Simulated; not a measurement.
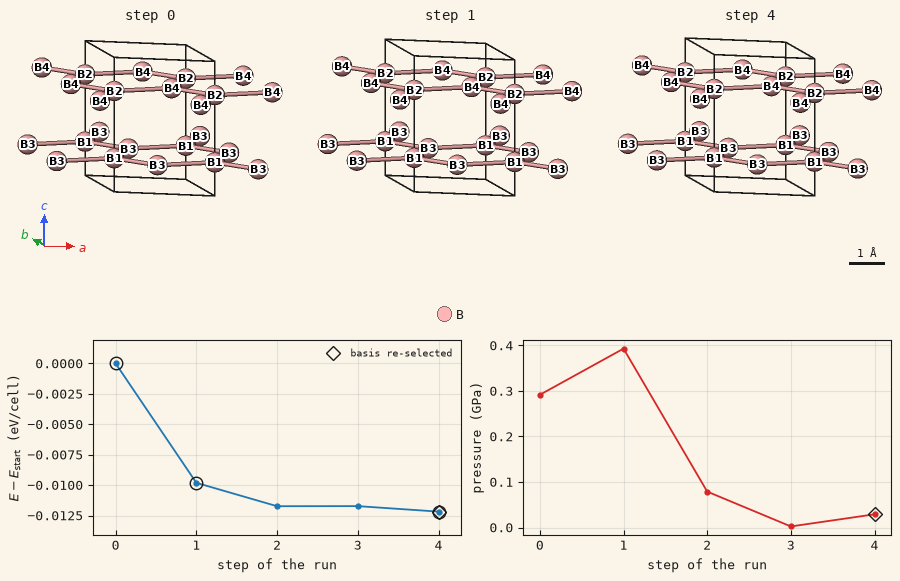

Frames of a relaxation of a crystal of B (a generated structure, set up in P6_3/mmc), marked on the history of the run. A ball-and-stick model of the cell of the calculation, seen slightly off an axis.

Case: C → B on all its sites, cell and atoms relaxed.

All numbers below come from DFT PBE, scalar-relativistic, plane waves, PAW. Settings: plane-wave cutoff 420 eV; k-point mesh 18 × 18 × 10; occupations gaussian; smearing width 0.1 eV; no spin polarisation; cell and atoms relaxed; force threshold 0.01 eV/Å; at most 60 steps.

What happens along the run?

The atoms keep their places relative to the cell (all moves are under 0.005 Å). Cell: a = b 3.004 → 2.994 Å (−0.3 %), c 3.952 → 4.033 Å (+2.1 %). Volume +1.4 %. Some distances before and after: B1–B3 1.734 → 1.729 Å. The space group stays P6_3/mmc (No. 194). Over 3 accepted moves (4 points after the start) the energy falls by 12.2 meV per cell of the calculation. All forces vanish by symmetry, so only the cell relaxes. Pressure: 0.29 GPa at the start and 0.03 GPa at the end. The SCF was repeated once at an unchanged geometry on a basis and grid sized afresh for the cell, which shifted the energy by 0.5 meV per cell of the calculation at most. Energy changes below include the shifts from bases selected anew. From step 0 to 1: volume +0.6 %, energy −9.8 meV per cell of the calculation. From step 1 to 4: volume +0.7 %, energy −2.4 meV per cell of the calculation.

Time and hardware: the PBE cell relaxation behind this (4 atoms in its input) took 22 s (wall time) on one thread of Intel Xeon Platinum 8259CL (Skylake/Cascade Lake), with a peak memory of 0.43 GiB. Launch command: `dft run input.yaml --threads 1 --pin off --max-ram 2560MiB --backend cpu --events-out ev --progress --plain --runs-dir out`. The host was shared with other jobs. The program was a development build.
